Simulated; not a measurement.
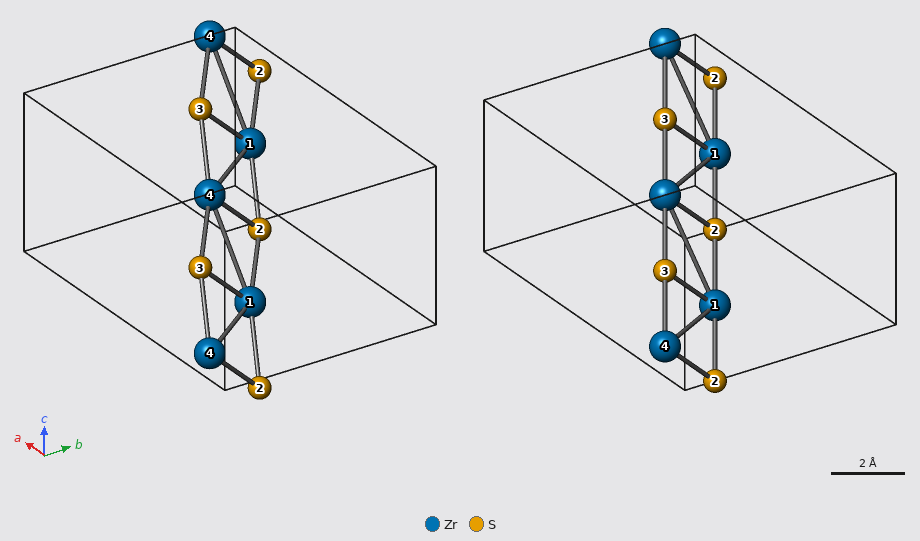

Two geometries of a wire of composition ZrS, drawn at one scale. One is the start of a relaxation, the other its converged end. Style: ball-and-stick. Shown: the cell of the calculation, with the vacuum cut short, from a free direction.

Method: DFT r2SCAN, scalar-relativistic, plane waves, PAW. (plane-wave cutoff 500 eV; k-point mesh 1 × 1 × 14; occupations gaussian; smearing width 0.05 eV; collinear spin; cell relaxed at fixed a, b, alpha, beta, gamma; force threshold 0.01 eV/Å; at most 45 steps)

### Which of the two is the end point?

The left one is the relaxed one. Case: ladder chain of atoms. After 5 accepted moves (6 points after the start) the energy has fallen by 1.121 eV per cell of the calculation. Largest force component: 1.7 eV/Å at the start, 0.0024 eV/Å at the end. At 1 point the geometry stayed and the basis and grid were re-selected for the new cell (energy shift of 1.3 meV per cell of the calculation at most each time). The largest moves relative to the layer's centre, 0.23 Å, are those of Zr1 and Zr4. By element the largest moves are Zr 0.23 Å, S 0.23 Å. Along the periodic axis the drawn cell goes c 4.702 → 4.923 Å (+4.7 %). Some distances before and after: Zr1–Zr4 3.409 → 3.172 Å, S3–Zr4 2.351 → 2.505 Å. Among the angles between lasting bonds that change: S2–Zr1–S2 180.0° → 158.7°, Zr4–S3–Zr4 180.0° → 158.7°, S2–Zr1–Zr4 133.6° → 151.6°. The run may lie on a higher electronic state than the lowest, so the end point isn't shown to be the ground-state structure.

Limits of the set-up: the k-point mesh is coarse for a cell with partly filled bands.

Time and hardware: a run of the r2SCAN cell relaxation behind this (4 atoms in its input) needed 4.7 min of wall time on 2 threads of Arm Neoverse V1, with a peak memory of 1.9 GiB. Launch command: `dft run input.yaml --threads 2 --pin off --max-ram 5120MiB --backend cpu --events-out ev --progress --plain --runs-dir out`. The host was shared, and the program was a development build.
